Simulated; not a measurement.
**EuGePt (amorphous cell): density, localisation and related maps**

```yaml
crystal:
  lattice:
    - [7.58477, 0.00000, 0.00000]
    - [0.00000, 7.58477, 0.00000]
    - [0.00000, 0.00000, 7.58477]
  atoms:
    - { symbol: Eu, position: [0.38149, 0.20977, 0.94956] }
    - { symbol: Eu, position: [0.44712, 0.13302, 0.45523] }
    - { symbol: Eu, position: [0.10045, 0.39878, 0.56404] }
    - { symbol: Eu, position: [0.19244, 0.81617, 0.80787] }
    - { symbol: Eu, position: [0.79734, 0.92756, 0.11044] }
    - { symbol: Eu, position: [0.72828, 0.43904, 0.18613] }
    - { symbol: Ge, position: [0.06214, 0.50282, 0.01680] }
    - { symbol: Ge, position: [0.04935, 0.02319, 0.45327] }
    - { symbol: Ge, position: [0.34145, 0.51783, 0.21992] }
    - { symbol: Ge, position: [0.74832, 0.32524, 0.75535] }
    - { symbol: Ge, position: [0.57558, 0.80989, 0.71748] }
    - { symbol: Ge, position: [0.89973, 0.72398, 0.45098] }
    - { symbol: Pt, position: [0.84971, 0.63484, 0.78615] }
    - { symbol: Pt, position: [0.58071, 0.75596, 0.38536] }
    - { symbol: Pt, position: [0.06026, 0.22929, 0.19712] }
    - { symbol: Pt, position: [0.46765, 0.48754, 0.70867] }
    - { symbol: Pt, position: [0.23917, 0.76053, 0.41499] }
    - { symbol: Pt, position: [0.82792, 0.02311, 0.71295] }
```

Not relaxed (largest force 1.0 eV/Å); no Hubbard U on the f states and no spin–orbit coupling; spin-polarised.

These are results of DFT PBE, scalar-relativistic, plane waves, PAW, not measurements.

The density is the valence pseudo-density of a PAW calculation; it isn't the true density close to the nuclei.

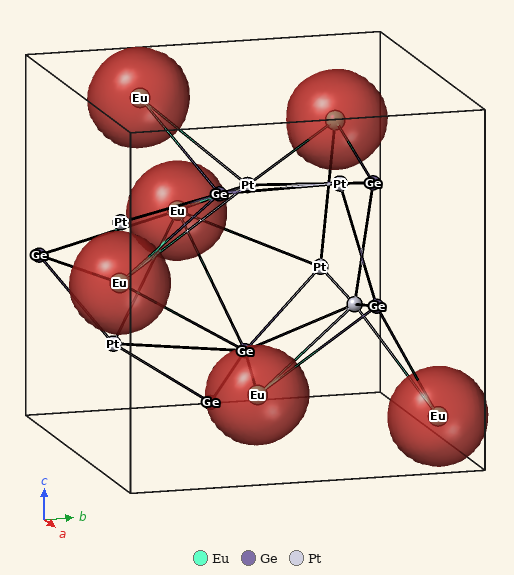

Figure 1. Isosurface of the spin density at +0.1 e/Å³ (red), seen slightly off an axis. Sticks mark near contacts.

Question: Where is the spin, and how is it ordered?

Answer: The largest spin moments sit on Eu: +6.7 μB (×6) in one cell of 18 atoms, with smaller moments on other sites: Pt (up to −0.06 μB): parallel moments (a ferromagnetic arrangement) in this solution. The cell of the calculation (18 atoms) carries 42.1 μB of net spin moment.

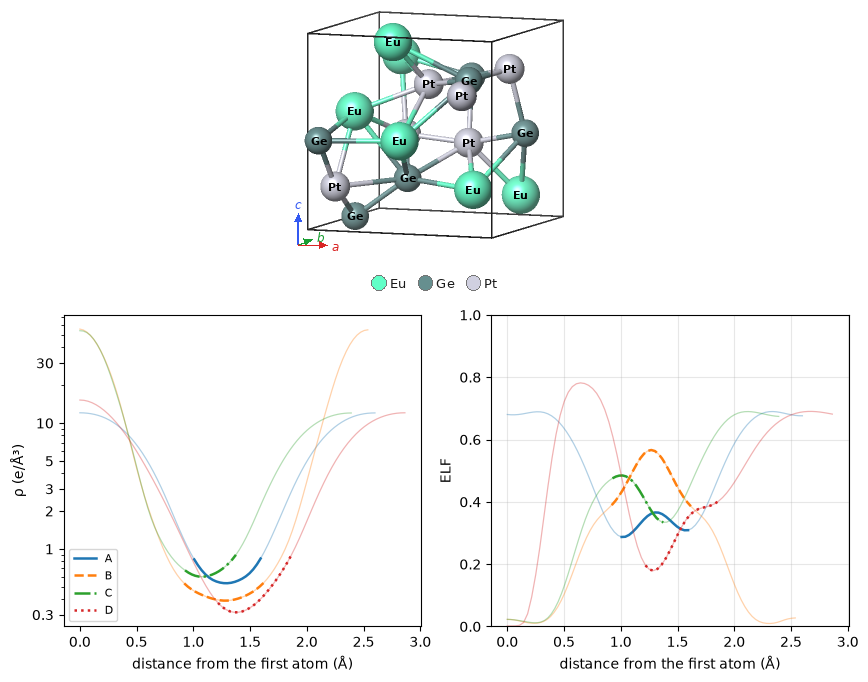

Figure 2. Valence electron density and electron localisation function along straight lines between neighbouring atoms. Thin, pale parts lie inside the atomic spheres. The structure is drawn too.

Question: Which curve belongs to which contact (Eu–Pt, Ge–Ge, Ge–Pt and Pt–Pt)? The first atom named is at distance zero.

Answer: Curve A: Pt–Pt (2.60 Å): ρ at the midpoint is about 0.53 e/Å³; the ELF is about 0.35 at the midpoint. Curve B: Ge–Ge (2.54 Å): the density is about 0.39 e/Å³ at the midpoint; the ELF reaches about 0.55 near the midpoint. Curve C: Ge–Pt (2.39 Å): the density is about 0.64 e/Å³ at the midpoint; the ELF is about 0.40 at the midpoint. Curve D: Eu–Pt (2.86 Å): ρ at the midpoint is about 0.32 e/Å³; the ELF is about 0.25 at the midpoint; no localised pair shows between them.

Question: Which way does charge flow, and how much by Bader's partition?

Answer: Electrons move from Eu towards Pt. Bader charges: Eu +0.98 to +1.24, Ge −0.28 to +0.08 and Pt −1.26 to −0.88 e.

Question: Does the calculation make it a metal, or give it a gap?

Answer: It is metallic or semimetallic at this level of theory: no gap opens.

Time and hardware: the PBE single point behind this (18 atoms in its input) took 80 s (wall time) on 8 threads of Arm Neoverse V1, with a peak memory of 4.1 GiB. Command: `dft run input.yaml --threads 8 --pin off --max-ram 14336MiB --backend cpu --events-out ev --progress --plain --runs-dir out`. The host was shared with other jobs. The program was a development build.
